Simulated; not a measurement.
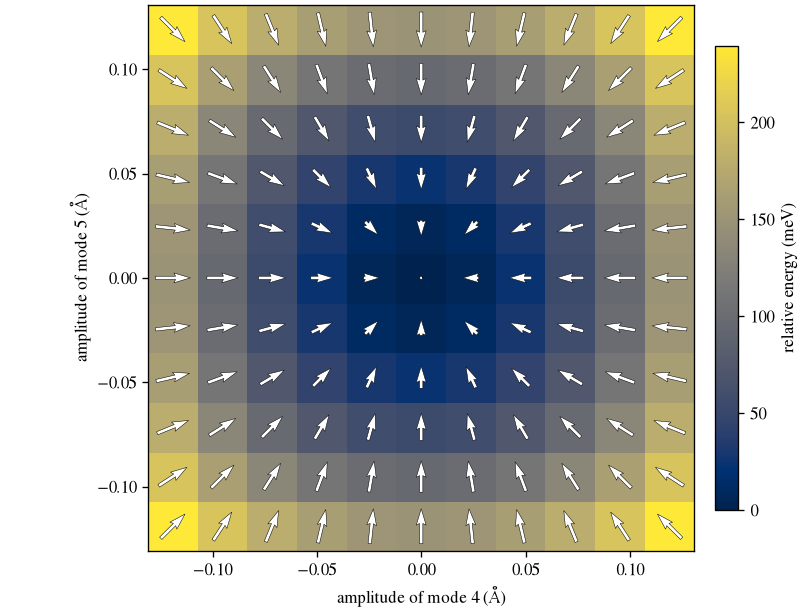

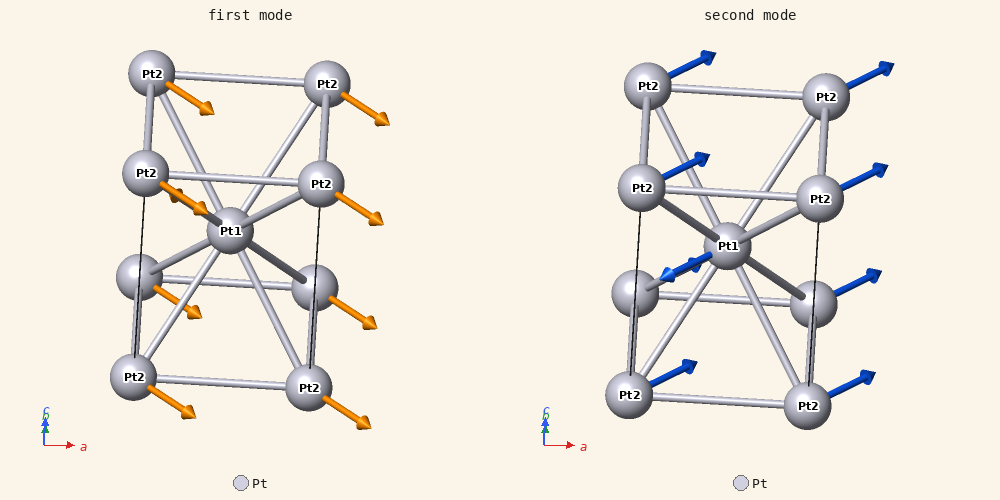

Energy landscape of Pt (Fm-3m, No. 225; 2 atoms in the cell). The energy is mapped over two normal modes frozen in (zone-centre modes of the 2-atom cell of this scan, which folds in the wave vector (0, 1/2, 1/2) of the primitive cell). The first coordinate is: amplitude of mode 4 (121 cm⁻¹), largest displacement; the second: amplitude of mode 5 (121 cm⁻¹), largest displacement. Nothing is relaxed (the cell and all other modes fixed). Grid: 11 × 11 points; 21 points were computed and 100 follow by symmetry. Points are written as (first, second). Energies: meV per cell, counted from the lowest grid point. These are results of DFT PBE, scalar-relativistic, plane waves, PAW, not measurements. Settings: cutoff 420 eV, k-mesh 16×16×12 in the order of the run's cell vectors, gaussian smearing 0.15 eV, no spin polarisation.

In the figure: one coloured cell a grid point, arrows along the force (downhill), their lengths compressed. The second picture is the structure at the lowest point

Summarise what can be read from the map.

Answer. The lowest grid point is at (0.000 Å, 0.000 Å). No other kind of well shows on this grid. The highest grid point, (−0.119 Å, −0.119 Å), lies 240 meV above the lowest.

The values on the grid:

```csv
"second ↓, first →",−0.119,−0.095,−0.071,−0.048,−0.024,0.000,0.024,0.048,0.071,0.095,0.119
0.119,240,204,179,162,152,149,152,162,179,204,240
0.095,204,164,133,112,100,96,100,112,133,164,204
0.071,179,133,98,73,59,54,59,73,98,133,179
0.048,162,112,73,46,29,24,29,46,73,112,162
0.024,152,100,59,29,12,6,12,29,59,100,152
0.000,149,96,54,24,6,0,6,24,54,96,149
−0.024,152,100,59,29,12,6,12,29,59,100,152
−0.048,162,112,73,46,29,24,29,46,73,112,162
−0.071,179,133,98,73,59,54,59,73,98,133,179
−0.095,204,164,133,112,100,96,100,112,133,164,204
−0.119,240,204,179,162,152,149,152,162,179,204,240
```

Time for the 21 points that were run: 6.9 min on 2 threads of Arm Neoverse N1, on a shared host.

PAW datasets: the set soft_1.
